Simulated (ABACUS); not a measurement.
# SiOs (Pm-3m) in ABACUS: equation of state

Aim: energy against volume of SiOs in PBE, for its equilibrium volume and stiffness.

Everything below comes from runs of ABACUS 3.10.1. Logs are shortened: lines on timing, memory, paths and dates and some standing lists are left out, and cuts for length are marked.

### Step 1. The structure

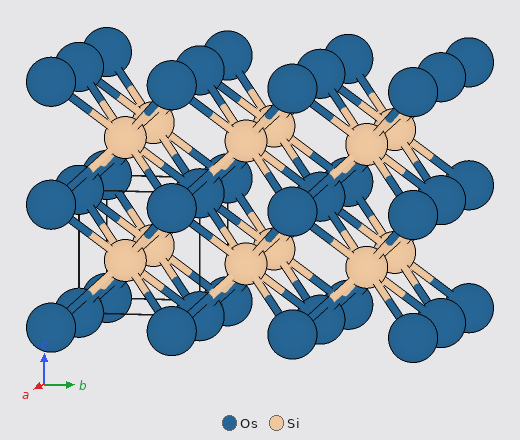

The structure, seen slightly off an axis (osmium blue, silicon light orange).

The cell comes from a database or a generator and needn't be the stable form of this composition.

### Step 2. Equation of state, PBE, 11.92 Å³/atom (volume scaled by 0.94)

Contents of INPUT:

```
INPUT_PARAMETERS
suffix              SiOs
calculation         scf
basis_type          pw
pseudo_dir          ./
symmetry            1
dft_functional      pbe
ecutwfc             74
pseudo_rcut         10
nspin               1
nbands              14
ks_solver           dav
smearing_method     fd
smearing_sigma      0.00367493
scf_thr             1e-08
scf_nmax            100
mixing_type         broyden
mixing_beta         0.7
cal_force           1
cal_stress          1
kpar                4
```

Contents of STRU:

```
ATOMIC_SPECIES
Os 190.2300 Os.upf
Si 28.0850 Si.upf

LATTICE_CONSTANT
1.8897261246

LATTICE_VECTORS
2.8778172947 0.0000000000 0.0000000000
0.0000000000 2.8778172947 0.0000000000
0.0000000000 0.0000000000 2.8778172947

ATOMIC_POSITIONS
Direct

Os
0.0
1
0.0000000000 0.0000000000 0.0000000000 1 1 1

Si
0.0
1
0.5000000000 0.5000000000 0.5000000000 1 1 1
```

Contents of KPT:

```
K_POINTS
0
Gamma
9 9 9 0 0 0
```

Potentials or basis: PseudoDojo NC SR 0.4.1 PBE standard, plane waves.

On the command line:

```bash
$ OMP_NUM_THREADS=1 mpirun -np 4 abacus > log
```

running log:

```text
ABACUS v3.10.1

               Atomic-orbital Based Ab-initio Computation at UStc

 ------------------------------------------------------------------------------------

 READING GENERAL INFORMATION
                           global_out_dir = OUT.SiOs/
                           global_in_card = INPUT
                               pseudo_dir = ./
                              orbital_dir =
                                    DSIZE = 4
                                    GSIZE = 1

 READING UNITCELL INFORMATION
                                    ntype = 2
                  lattice constant (Bohr) = 1.88973
              lattice constant (Angstrom) = 1

 READING ATOM TYPE 1
                               atom label = Os
                      L=0, number of zeta = 1
                      L=1, number of zeta = 1
                      L=2, number of zeta = 1
             number of atom for this type = 1

 READING ATOM TYPE 2
                               atom label = Si
                      L=0, number of zeta = 1
                      L=1, number of zeta = 1
                      L=2, number of zeta = 1
             number of atom for this type = 1

                        TOTAL ATOM NUMBER = 2
DIRECT COORDINATES
    atom                   x                   y                   z     mag                  vx                  vy                  vz
taud_Os1            0.0000000000        0.0000000000        0.0000000000  0.0000        0.0000000000        0.0000000000        0.0000000000
taud_Si1            0.5000000000        0.5000000000        0.5000000000  0.0000        0.0000000000        0.0000000000        0.0000000000

                          Volume (Bohr^3) = 160.837
                             Volume (A^3) = 23.8336

 Lattice vectors: (Cartesian coordinate: in unit of a_0)
             +2.87782                  +0                  +0
                   +0            +2.87782                  +0
                   +0                  +0            +2.87782
 Reciprocal vectors: (Cartesian coordinate: in unit of 2 pi/a_0)
            +0.347486                  -0                  +0
                   -0           +0.347486                  -0
                   +0                  -0           +0.347486
 The esolver type has been set to : ksdft_pw

                PAO radial cut off (Bohr) = 10

 Read in pseudopotential file is Os.upf
                     pseudopotential type = NC
          exchange-correlation functional = PBE
                 nonlocal core correction = 1
                        valence electrons = 16
                                     lmax = 3
                           number of zeta = 4
                     number of projectors = 8
                           L of projector = 0
                           L of projector = 0
                           L of projector = 1
                           L of projector = 1
                           L of projector = 2
                           L of projector = 2
                           L of projector = 3
                           L of projector = 3
                PAO radial cut off (Bohr) = 10

 Read in pseudopotential file is Si.upf
                     pseudopotential type = NC
          exchange-correlation functional = PBE
                 nonlocal core correction = 1
                        valence electrons = 4
                                     lmax = 2
                           number of zeta = 2
                     number of projectors = 6
                           L of projector = 0
                           L of projector = 0
                           L of projector = 1
                           L of projector = 1
                           L of projector = 2
                           L of projector = 2
     initial pseudo atomic orbital number = 14

 SETUP THE ELECTRONS NUMBER
            electron number of element Os = 16
      total electron number of element Os = 16
            electron number of element Si = 4
      total electron number of element Si = 4
            AUTOSET number of electrons:  = 20
                           occupied bands = 10
                                   NBANDS = 14
                                   NLOCAL = 18

%%%%%%%%%%%%%%%%%%%%%%%%%%%%%%%%%%%%%%%%%%%%%%%%%%%%%%%%%%%%%%%%%%%%%%%%%%%%%%%%%%%%%%%%%%%%%%%%%%%%%%%%%%
 Warning: the number of valence electrons in pseudopotential > 8 for Os: [Xe] 4f14 5d6 6s2
 Pseudopotentials with additional electrons can yield (more) accurate outcomes, but may be less efficient.
 If you're confident that your chosen pseudopotential is appropriate, you can safely ignore this warning.
%%%%%%%%%%%%%%%%%%%%%%%%%%%%%%%%%%%%%%%%%%%%%%%%%%%%%%%%%%%%%%%%%%%%%%%%%%%%%%%%%%%%%%%%%%%%%%%%%%%%%%%%%%

 SETUP THE PLANE WAVE BASIS
 energy cutoff for charge/potential (unit:Ry) = 296
            fft grid for charge/potential = [ 30, 30, 30 ]
                        fft grid division = [ 1, 1, 1 ]
        big fft grid for charge/potential = [ 30, 30, 30 ]
                                     nbxx = 27000
                                     nrxx = 27000

 SETUP PLANE WAVES FOR CHARGE/POTENTIAL
[... 68 lines left out ...]
       2  0.11111111  0.00000000  0.00000000  0.0082       1
       3  0.22222222  0.00000000  0.00000000  0.0082       2
       4  0.33333333  0.00000000  0.00000000  0.0082       3
       5  0.44444444  0.00000000  0.00000000  0.0082       4
       6  0.11111111  0.11111111  0.00000000  0.0165      10
[... 22 lines left out ...]
      29  0.33333333  0.33333333  0.22222222  0.0329     192
      30  0.44444444  0.33333333  0.22222222  0.0658     193
[... 5 further k points ...]

                               nkstot now = 35
[... K-POINTS DIRECT COORDINATES: 35 rows ...]

           k-point number in this process = 9
       minimum distributed K point number = 8
[... stars of the k points ...]

[... K-POINTS CARTESIAN COORDINATES: 9 rows ...]

[... K-POINTS DIRECT COORDINATES: 9 rows ...]

 SETUP PLANE WAVES FOR WAVE FUNCTIONS
     energy cutoff for wavefunc (unit:Ry) = 74
              fft grid for wave functions = [ 30, 30, 30 ]
                    number of plane waves = 2103
                         number of sticks = 193

 PARALLEL PW FOR WAVE FUNCTIONS
     PROC   COLUMNS(POT)             PW
        1            193           2103
 --------------- sum -------------------
        1            193           2103

 SETUP NONLOCAL PSEUDOPOTENTIALS IN PLANE WAVE BASIS
 Os non-local projectors:
 projector 1 L=0
 projector 2 L=0
 projector 3 L=1
 projector 4 L=1
 projector 5 L=2
 projector 6 L=2
 projector 7 L=3
 projector 8 L=3
 Si non-local projectors:
 projector 1 L=0
 projector 2 L=0
 projector 3 L=1
 projector 4 L=1
 projector 5 L=2
 projector 6 L=2
      TOTAL NUMBER OF NONLOCAL PROJECTORS = 50

 Init Non-Local PseudoPotential table :
 Init Non-Local-Pseudopotential done.

                                     npwx = 1755

 Make real space PAO into reciprocal space.
       max mesh points in Pseudopotential = 1001
     dq(describe PAO in reciprocal space) = 0.01
                                    max q = 1037

 number of pseudo atomic orbitals for Os is 4
WARNING: norm of atomic wavefunction # 3 of atomic type Os is 0.999998, renormalized
WARNING: norm of atomic wavefunction # 4 of atomic type Os is 0.999953, renormalized

 number of pseudo atomic orbitals for Si is 2
WARNING: norm of atomic wavefunction # 2 of atomic type Si is 0.999847, renormalized

 -------------------------------------------
 SELF-CONSISTENT
 -------------------------------------------
                                 init_chg = atomic

 PW ALGORITHM --------------- ION=   1  ELEC=   1--------------------------------
 Notice: Threshold on eigenvalues was too large.
 hsover_error=0.2 > DRHO=0.023318
 Origin diag ethr = 0.01
 New diag ethr = 0.00011659

 Density error is 0.0227702003394
                          Error Threshold = 0.000116589972665
----------------------------------------------------------
     Energy           Rydberg                 eV
----------------------------------------------------------
 E_KohnSham     -210.8762337199      -2869.1183513710
 E_Harris       -211.3724464098      -2875.8696713733
 E_Fermi        1.6762332103         22.8063228369
----------------------------------------------------------
[... 51 lines left out ...]
 Density error is 1.28769128713e-09
                          Error Threshold = 4.00484149299e-10
----------------------------------------------------------
     Energy           Rydberg                 eV
----------------------------------------------------------
 E_KohnSham     -210.8778390179      -2869.1401925702
 E_KS(sigma->0) -210.8776932633      -2869.1382094776
 E_Harris       -210.8778901101      -2869.1408877151
 E_band         -4.5020241451        -61.2531809067
 E_one_elec     -38.2487147832       -520.4004622289
 E_Hartree      33.0011253553        449.0033452448
 E_xc           -44.8453589639       -610.1524107646
 E_Ewald        -160.7845991170      -2187.5866986364
 E_entropy(-TS) -0.0002915091        -0.0039661852
 E_descf        0.0000000000         0.0000000000
 E_exx          0.0000000000         0.0000000000
 E_Fermi        1.6689703405         22.7075064233
----------------------------------------------------------

 charge density convergence is achieved
 final etot is -2869.1401926 eV
 EFERMI = 22.707506423 eV

 STATE ENERGY(eV) AND OCCUPATIONS    NSPIN == 1
 1/9 kpoint (Cartesian) = 0.0000 0.0000 0.0000 (1743 pws)
       1       -63.8756     0.00274348
       2       -23.2111     0.00274348
       3       -23.2111     0.00274348
       4       -23.2111     0.00274348
       5        7.74231     0.00274348
       6        16.3547     0.00274348
       7        16.3547     0.00274348
       8        21.9005     0.00274348
       9        21.9005     0.00274348
      10        21.9005     0.00274348
      11        24.7827    2.59008e-21
      12        24.7827    2.59008e-21
      13        24.7827    2.59008e-21
      14        32.9015        0.00000
[... 66 lines left out ...]
       1       -63.8720      0.0329218
       2       -23.2509      0.0329218
       3       -23.2471      0.0329218
       4       -23.2038      0.0329218
       5        8.28682      0.0329218
       6        16.5087      0.0329218
       7        16.5214      0.0329218
       8        20.4586      0.0329218
       9        21.0095      0.0329218
      10        21.6016      0.0329218
      11        24.5734    2.04601e-18
      12        25.0591    1.23651e-22
      13        26.4057    2.48721e-34
      14        31.6095    1.56850e-79

[... levels at 3 further k points ...]

------------------------------------------------------------------------------------------
 TOTAL-FORCE (eV/Angstrom)
------------------------------------------------------------------------------------------
                       Os1         0.0000000000         0.0000000000         0.0000000000
                       Si1         0.0000000000         0.0000000000         0.0000000000
------------------------------------------------------------------------------------------

----------------------------------------------------------------
 TOTAL-STRESS (KBAR)
----------------------------------------------------------------
       290.4071402130         0.0000000000        -0.0000000000
         0.0000000000       290.4071402130         0.0000000000
        -0.0000000000         0.0000000000       290.4071402130
----------------------------------------------------------------
 TOTAL-PRESSURE: 290.407140 KBAR

 --------------------------------------------
 !FINAL_ETOT_IS -2869.1401925701525215 eV
 --------------------------------------------
```

It took 2.9 s on 4 MPI ranks of Intel Xeon Platinum 8488C (Sapphire Rapids), shared host; peak memory 0.28 GiB.

What came out:

| Item | Value |
| --- | --- |
| Free energy | -2869.1402 eV |
| Pressure | 29.0 GPa |
| Band gap on the k mesh | none (metal or under the smearing width) |

[end of part 1 of 2]
